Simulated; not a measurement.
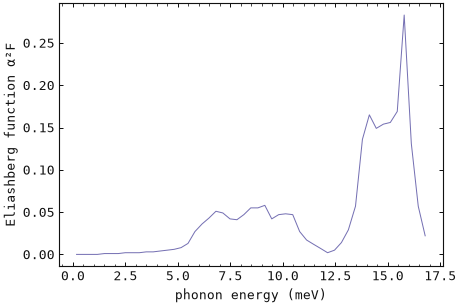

The figure shows the Eliashberg function α²F against phonon energy.

Method: plane-wave density functional theory, PAW datasets, Methfessel-Paxton smearing 0.2 eV: Eliashberg function alpha2F from a displaced supercell, averaged over each step of the axis. Level: PBEsol, no spin polarisation.

For which of these solids was it computed?
A. YbZn, Pm-3m (No. 221), 21.5 Å³/atom
B. IrPt, R-3m (No. 166), 14.5 Å³/atom
C. Na, Im-3m (No. 229), 36.3 Å³/atom

Answer. A, YbZn: Eliashberg function α²F from 0.000 to 0.283. The others give: IrPt, Eliashberg function α²F from 0.000 to 0.465; Na, Eliashberg function α²F from 0.000 to 0.432.

For IrPt, limits of the calculation: no spin-orbit coupling, which matters for these elements; not converged in the fine mesh; small supercell, couplings not converged in it.

For Na, limits of the calculation: not converged in the fine mesh; small supercell, couplings not converged in it.

For YbZn, limits of the calculation: 4f levels without a Hubbard U lie too near the Fermi level; no spin-orbit coupling, which matters for these elements; not converged in the fine mesh; small supercell, couplings not converged in it.

Timing: 3 timed runs behind this (PBEsol phonon) took 40 s to 20 min of wall time each, on 8 threads of various Arm Neoverse and Intel Xeon processors. Launch command: `dft run input.yaml --threads 8 --pin off --max-ram 15360MiB --backend cpu --events-out ev --progress --plain --runs-dir out`. The hosts were shared, so the times are rough. The program was a development build.
